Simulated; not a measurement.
# Geometry relaxation of Ta$_{2}$N (part 2 of 2)

The same run, continued: Ta$_{2}$N (P-31m, 9 atoms in the cell); DFT PBE, scalar-relativistic, plane waves, PAW, no spin polarisation; cutoff 420 eV, 12×12×8 k-mesh, Gaussian smearing of 0.1 eV. The structure derives from a Materials Project entry. It belongs to a series of runs on one base structure; here: structure listed in a database for this formula (P-31m, No. 162).

Geometry of the input (Å; fractional positions):
```
5.2966  0.0000  0.0000
-2.6483  4.5870  0.0000
0.0000  0.0000  4.9392
Ta 0.6664  0.6664  0.7536
Ta -0.0000  0.3336  0.7536
Ta 0.3336  0.0000  0.7536
Ta 0.3336  0.3336  0.2464
Ta -0.0000  0.6664  0.2464
Ta 0.6664  0.0000  0.2464
N  0.6667  0.3333  0.5000
N  0.3333  0.6667  0.5000
N  0.0000  0.0000  0.0000
```

```
basis re-selected at this cell: Δ(F+E_penalty+E_count) = -2.289e-3 eV, ΔP = +0.029 GPa vs the last step (what re-selecting the basis moved, of the pressure what is left beyond the Pulay correction that the steps carried, after the strain that the cell walked since its last selection, with what the two solves' SCF thresholds leave and, on support functions, any second-order correction that the steps lacked; it is no measure of the basis error at this ecutwfc). This SCF's stress stands 3.82e-2 GPa from its target on what of the cell is left free (relax.cell.stress_tol is 5.00e-2 GPa) and its largest allowed force component is 5.06e-4 eV/Å (relax.f_tol is 1.00e-2 eV/Å): within both
SCF converged after 5 iterations
Free energy (F): -60753.761490 eV
Harris-Foulkes:  -60753.761490 eV  (|F-HF|=7.28e-12)
Internal energy: -60753.747307 eV  (E = F + TS)
E sigma→0 (E₀):  -60753.754399 eV
Entropy (-TS):   -0.014183 eV (-1.576 meV/atom)
Fermi energy:    19.669385 eV
--- Per-component energies (eV) ---
  E_band       = -521.463050
  E_kinetic    = 2595.987967
  E_local      = -3680.496300  (includes V_loc(G=0)·N_el)
  E_nonlocal   = 221.620126
  E_hartree    = 1268.939987
  E_xc         = -1495.156197
  E_vxc        = -1459.181373  (∫ρ·V_xc dr)
  E_paw        = -50762.615216  (= ΣΔE_a)
  E_vpaw       = -737.274868  (= ΣTr[D̂ρ^β])
  E_aug_tail   = 0.001299  (compensation charges beyond the density's cutoff)
  E_ewald      = -8902.028974
  E_smearing   = -0.014183  (= −TS)
  E_closure    = 0.000000  (closes the sum)
  Σ components = -60753.761490   (vs F -60753.761490, Δ=0.00e0)
--- Forces (eV/Å), atoms counted from 1 ---
  atom   1  Ta    -0.00025277    -0.00043780    -0.00024836
  atom   2  Ta    -0.00025277     0.00043780    -0.00024836
  atom   3  Ta     0.00050553     0.00000000    -0.00024836
  atom   4  Ta     0.00025277     0.00043780     0.00024836
  atom   5  Ta     0.00025277    -0.00043780     0.00024836
  atom   6  Ta    -0.00050553     0.00000000     0.00024836
  atom   7  N      0.00000000    -0.00000000     0.00000000
  atom   8  N      0.00000000     0.00000000    -0.00000000
  atom   9  N      0.00000000    -0.00000000    -0.00000000
  max |Σ_I F_I| component: 1.16e-17 eV/Å
--- Stress (GPa, compression-positive) ---
        0.024705       0.000000      -0.000000
        0.000000       0.024705      -0.000000
       -0.000000       0.000000       0.038190
  P = ⅓ Tr σ = 0.0292 GPa (0.292 kbar)
--- Band table (eV; the first three rows and the last of 131) ---
  k-point 0: bands = ["-48.7706", "-48.6994", "-48.6868", "-48.6868", "-48.6864", "-48.6864", "-16.0242", "-15.6565", "-15.5044", "-15.5044", "-15.4849", "-15.4849", "-15.4369", "-15.3645", "-15.3315", "-15.2427", "-15.2427", "-15.2196", "-15.2196", "-14.9726", "-14.9726", "-14.8754", "-14.8754", "-14.8283", "1.9427", "3.3215", "3.8802", "11.1809", "12.5006", "12.5006", "12.7667", "12.7667", "13.4114", "13.4114", "13.5262", "13.6988", "13.8190", "16.5462", "17.0199", "17.0199", "17.7056", "17.7056", "18.0057", "18.8849", "19.1909", "19.1909", "19.2924", "19.5721", "19.5721", "20.3722", "20.3722", "21.3568", "21.3568", "22.5267", "22.5583", "23.1543"]
  k-point 1: bands = ["-48.7680", "-48.7021", "-48.6870", "-48.6870", "-48.6862", "-48.6862", "-15.9950", "-15.6449", "-15.5910", "-15.5910", "-15.4231", "-15.4231", "-15.4221", "-15.3824", "-15.3438", "-15.2830", "-15.2830", "-15.1596", "-15.1596", "-14.9650", "-14.9650", "-14.8749", "-14.8749", "-14.8605", "2.0171", "3.3271", "3.8086", "11.2273", "12.0852", "12.0852", "13.1279", "13.1279", "13.3023", "13.4484", "13.4484", "13.5059", "14.3162", "16.6322", "17.0973", "17.0973", "17.6972", "17.6972", "17.9530", "18.7583", "18.9578", "18.9578", "19.2721", "19.7731", "19.7731", "20.5919", "20.5919", "21.2879", "21.2879", "22.1512", "22.5760", "23.0597"]
  k-point 2: bands = ["-48.7603", "-48.7098", "-48.6873", "-48.6873", "-48.6859", "-48.6859", "-15.9128", "-15.6750", "-15.6750", "-15.6121", "-15.4431", "-15.4380", "-15.4380", "-15.3787", "-15.3710", "-15.2530", "-15.2530", "-15.1047", "-15.1047", "-14.9485", "-14.9485", "-14.9481", "-14.8703", "-14.8703", "2.2276", "3.3406", "3.6045", "11.3552", "11.6540", "11.6540", "12.9234", "13.1655", "13.1655", "13.4578", "13.8038", "13.8038", "14.9985", "16.8625", "17.2632", "17.2632", "17.7186", "17.7186", "17.8316", "18.4258", "18.6336", "18.6336", "19.0752", "20.0729", "20.0729", "21.0509", "21.0509", "21.2701", "21.2701", "21.4216", "22.6427", "22.6427"]
  k-point 130: bands = ["-48.7218", "-48.7218", "-48.7218", "-48.6843", "-48.6836", "-48.6836", "-15.7805", "-15.7805", "-15.7191", "-15.5191", "-15.4333", "-15.4333", "-15.4129", "-15.4129", "-15.3744", "-15.2107", "-15.1544", "-15.1544", "-15.0959", "-15.0959", "-15.0295", "-14.9105", "-14.8677", "-14.8677", "3.0589", "3.0589", "3.0825", "11.3214", "11.5766", "11.5766", "13.0225", "13.0225", "13.5329", "13.7784", "13.9310", "13.9310", "15.5628", "15.9126", "15.9126", "16.2977", "16.7841", "16.7841", "17.8670", "17.8670", "18.1589", "19.7368", "19.7368", "20.3773", "21.3425", "21.7443", "21.7443", "22.1707", "22.1707", "22.2522", "23.0126", "23.0126"]
--- Relaxed structure (5 steps of the walk, 4 accepted, 1 SCFs on fresh bases) ---
  F+E_penalty+E_count = -60753.76148999 eV   max|allowed force component| = 5.055e-4 eV/Å   (the final SCF, on the basis selected at the relaxed cell)
  cell:  # Å, volume = 121.1948 Å³
    - [5.314115462153399, -2.0681254391857384e-34, 1.3959846714503734e-33]
    - [-2.6570577310766996, 4.602158988868526, -8.173956136283667e-34]
    - [1.285718262411149e-33, -4.821443484041809e-34, 4.955544846136886]
  atoms:
    - { symbol: Ta, position: [0.6668910024477805, 0.6668910024477805, 0.7530151088157162] }
    - { symbol: Ta, position: [2.7755575615628914e-17, 0.3331089975522195, 0.7530151088157162] }
    - { symbol: Ta, position: [0.33310899755221945, 4.202059814889059e-20, 0.7530151088157162] }
    - { symbol: Ta, position: [0.33310899755221945, 0.3331089975522195, 0.24698489118428368] }
    - { symbol: Ta, position: [-5.551115123125783e-17, 0.6668910024477805, 0.24698489118428368] }
    - { symbol: Ta, position: [0.6668910024477807, 4.202059814889054e-20, 0.24698489118428368] }
    - { symbol: N, position: [0.6666666666666666, 0.3333333333333333, 0.5] }
    - { symbol: N, position: [0.3333333333333333, 0.6666666666666666, 0.5] }
    - { symbol: N, position: [3.9490055763079504e-20, 4.202059814889058e-20, -9.756019855043013e-21] }
```

## Trajectory as extended XYZ (Å, eV, eV/Å), 6 frames, from step=1 to step=6
```
9
Lattice="5.2966 0.0000 0.0000 -2.6483 4.5870 0.0000 0.0000 0.0000 4.9392" Properties=species:S:1:pos:R:3:forces:R:3 step=1 energy=-60753.75000 pressure_GPa=2.86
Ta    1.7647    3.0566    3.7223    0.0173   0.0300  -0.0537
Ta   -0.8836    1.5304    3.7223    0.0173  -0.0300  -0.0537
Ta    1.7671    0.0000    3.7223   -0.0347   0.0000  -0.0537
Ta    0.8836    1.5304    1.2169   -0.0173  -0.0300   0.0537
Ta   -1.7647    3.0566    1.2169   -0.0173   0.0300   0.0537
Ta    3.5294    0.0000    1.2169    0.0347   0.0000   0.0537
N     2.6483    1.5290    2.4696    0.0000   0.0000   0.0000
N     0.0000    3.0580    2.4696    0.0000   0.0000   0.0000
N     0.0000    0.0000    0.0000    0.0000   0.0000   0.0000
9
Lattice="5.3299 0.0000 0.0000 -2.6650 4.6158 0.0000 0.0000 0.0000 4.9854" Properties=species:S:1:pos:R:3:forces:R:3 step=2 energy=-60753.72500 pressure_GPa=-3.07 accepted=F
Ta    1.7824    3.0872    3.7399   -0.0548  -0.0949   0.3021
Ta   -0.8825    1.5286    3.7399   -0.0548   0.0949   0.3021
Ta    1.7651    0.0000    3.7399    0.1096   0.0000   0.3021
Ta    0.8825    1.5286    1.2454    0.0548   0.0949  -0.3021
Ta   -1.7824    3.0872    1.2454    0.0548  -0.0949  -0.3021
Ta    3.5648    0.0000    1.2454   -0.1096   0.0000  -0.3021
N     2.6650    1.5386    2.4927    0.0000   0.0000   0.0000
N     0.0000    3.0772    2.4927    0.0000   0.0000   0.0000
N     0.0000    0.0000    0.0000    0.0000   0.0000   0.0000
9
Lattice="5.3145 0.0000 0.0000 -2.6572 4.6025 0.0000 0.0000 0.0000 4.9545" Properties=species:S:1:pos:R:3:forces:R:3 step=3 energy=-60753.75913 pressure_GPa=0.04
Ta    1.7724    3.0698    3.7298   -0.0023  -0.0039   0.0254
Ta   -0.8849    1.5326    3.7298   -0.0023   0.0039   0.0254
Ta    1.7697    0.0000    3.7298    0.0046   0.0000   0.0254
Ta    0.8849    1.5326    1.2247    0.0023   0.0039  -0.0254
Ta   -1.7724    3.0698    1.2247    0.0023  -0.0039  -0.0254
Ta    3.5447    0.0000    1.2247   -0.0046   0.0000  -0.0254
N     2.6572    1.5342    2.4773    0.0000   0.0000   0.0000
N     0.0000    3.0683    2.4773    0.0000   0.0000   0.0000
N     0.0000    0.0000    0.0000    0.0000   0.0000   0.0000
9
Lattice="5.3144 0.0000 0.0000 -2.6572 4.6024 0.0000 0.0000 0.0000 4.9556" Properties=species:S:1:pos:R:3:forces:R:3 step=4 energy=-60753.75912 pressure_GPa=-0.03
Ta    1.7723    3.0697    3.7321   -0.0085  -0.0146  -0.0204
Ta   -0.8849    1.5327    3.7321   -0.0085   0.0146  -0.0204
Ta    1.7698    0.0000    3.7321    0.0169   0.0000  -0.0204
Ta    0.8849    1.5327    1.2235    0.0085   0.0146   0.0204
Ta   -1.7723    3.0697    1.2235    0.0085  -0.0146   0.0204
Ta    3.5446    0.0000    1.2235   -0.0169   0.0000   0.0204
N     2.6572    1.5341    2.4778    0.0000   0.0000   0.0000
N     0.0000    3.0682    2.4778    0.0000   0.0000   0.0000
N     0.0000    0.0000    0.0000    0.0000   0.0000   0.0000
9
Lattice="5.3141 0.0000 0.0000 -2.6571 4.6022 0.0000 0.0000 0.0000 4.9555" Properties=species:S:1:pos:R:3:forces:R:3 step=5 energy=-60753.75920 pressure_GPa=0.00
Ta    1.7720    3.0691    3.7316   -0.0002  -0.0004  -0.0002
Ta   -0.8851    1.5330    3.7316   -0.0002   0.0004  -0.0002
Ta    1.7702    0.0000    3.7316    0.0005   0.0000  -0.0002
Ta    0.8851    1.5330    1.2239    0.0002   0.0004   0.0002
Ta   -1.7720    3.0691    1.2239    0.0002  -0.0004   0.0002
Ta    3.5439    0.0000    1.2239   -0.0005   0.0000   0.0002
N     2.6571    1.5341    2.4778    0.0000   0.0000   0.0000
N     0.0000    3.0681    2.4778    0.0000   0.0000   0.0000
N     0.0000    0.0000    0.0000    0.0000   0.0000   0.0000
9
Lattice="5.3141 0.0000 0.0000 -2.6571 4.6022 0.0000 0.0000 0.0000 4.9555" Properties=species:S:1:pos:R:3:forces:R:3 step=6 energy=-60753.76149 pressure_GPa=0.03
Ta    1.7720    3.0691    3.7316   -0.0003  -0.0004  -0.0002
Ta   -0.8851    1.5330    3.7316   -0.0003   0.0004  -0.0002
Ta    1.7702    0.0000    3.7316    0.0005   0.0000  -0.0002
Ta    0.8851    1.5330    1.2239    0.0003   0.0004   0.0002
Ta   -1.7720    3.0691    1.2239    0.0003  -0.0004   0.0002
Ta    3.5439    0.0000    1.2239   -0.0005   0.0000   0.0002
N     2.6571    1.5341    2.4778    0.0000   0.0000   0.0000
N     0.0000    3.0681    2.4778    0.0000   0.0000   0.0000
N     0.0000    0.0000    0.0000    0.0000   0.0000   0.0000
```

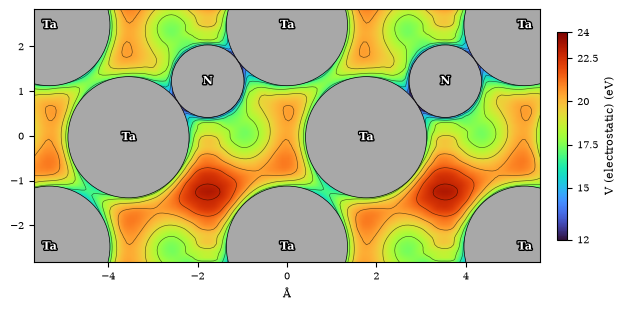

**Figure 1.** Electrostatic potential (local pseudopotential plus Hartree) felt by an electron on the (010) plane of the conventional cell. Grey discs, where drawn, cover atomic cores. Atoms in the plane: Ta and N. Outside the cores the potential energy rises away from the atoms and is highest about 2.1 Å from the nearest atoms; outside the discs it spans about 11 eV, and its zero is arbitrary. In a PAW calculation such maps are meaningful between the atoms, not at the nuclei.

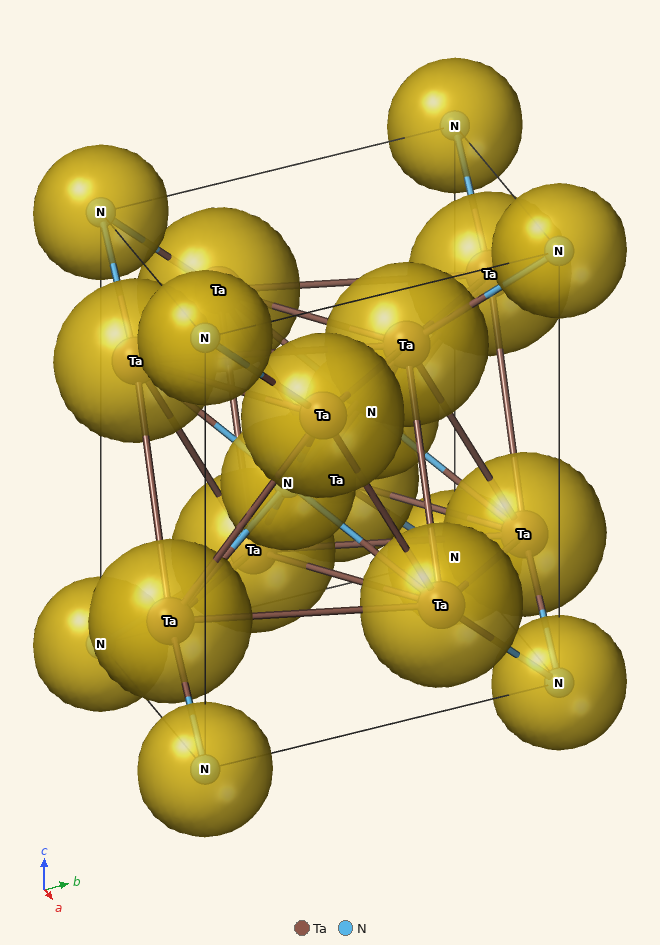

**Figure 2.** Isosurface of the valence charge density (pseudo) at 1 e/Å³ (yellow), seen slightly off an axis. Sticks mark near contacts. The outline is the cell set on symmetry axes. At this value the density breaks into separate islands; it holds about 60 % of the electrons treated as valence (semicore included). It is pinched off along the Ta–N (2.15 Å), Ta–Ta (3.02 Å) and Ta–Ta (3.07 Å) contacts. On the grid the lowest density along these lines, outside the cores, is 0.61 e/Å³ (Ta–N, 2.15 Å), 0.25 e/Å³ (Ta–Ta, 3.02 Å) and 0.24 e/Å³ (Ta–Ta, 3.07 Å).

## Results in brief

- outcome: converged
- space group (tolerance 0.01 Å): P-31m (162)
- electrons treated: 93
- free energy: −60753.7615 eV
- Fermi energy: 19.669 eV
- gap on the k-point mesh: none (metallic)
- pressure: 0.03 GPa
- final volume: 121.19 Å³
- largest force (length of the vector) at the end: 0.001 eV/Å
- final cell: a = 5.314 Å, b = 5.314 Å, c = 4.956 Å, α = 90.00°, β = 90.00°, γ = 120.00°
- hardware: 1 thread of Intel Xeon (Granite Rapids), 32 GiB of memory available, shared host
- wall time: 3.2 min
- peak memory: 0.9 GiB

## Remarks

Spin–orbit coupling is left out, which matters for Ta. The cell holds an odd number of electrons but the run has no spin polarisation.
